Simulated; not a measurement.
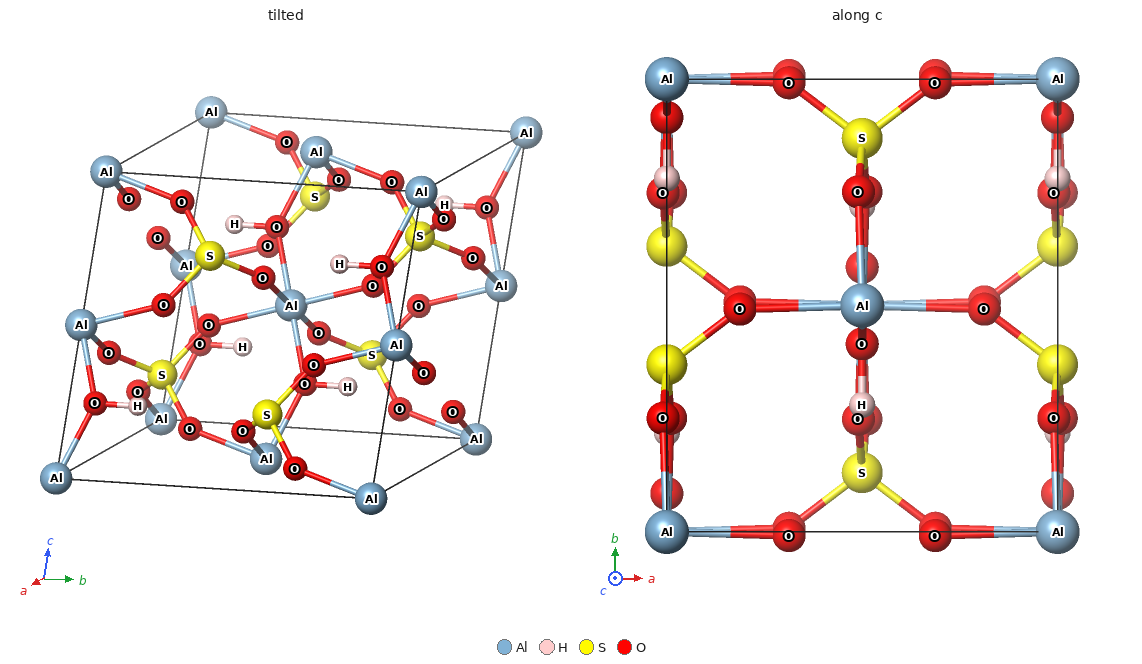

Figure: ball-and-stick view slightly off an axis and along the c axis. Lines trace the edges of the conventional unit cell.

Lattice: a = 7.157 Å, b = 7.255 Å, c = 7.075 Å, α = 90.00°, β = 119.00°, γ = 90.00°.

The composition is AlHSO5.

Q: Identify the Bravais lattice.

A: Base-centred monoclinic.

Q: What are the neighbours of Al?

A: Each Al has six O in an octahedral arrangement at about 1.9 to 2.0 Å.

Q: How is S coordinated?

A: Four O in a tetrahedral arrangement at about 1.5 Å.

Q: Is the bonded network molecular, chain-like, layered or three-dimensional?

A: The bonds build a three-dimensional framework.

The model was built from a structure listed in the Materials Project. Earlier steps of the study may have refined or changed the cell and positions. It went into a calculation with the program.

At this level of theory the cell isn't at rest (stretched, at -5 GPa), so its distances can differ from those at equilibrium, the more so the softer the solid.

Run time: the run behind this (16 atoms in its input) took 22 s of wall time on one thread of AMD EPYC 9R14 (Zen 4), with a peak memory of 0.94 GiB. The host was shared with other jobs. The program was a development build.
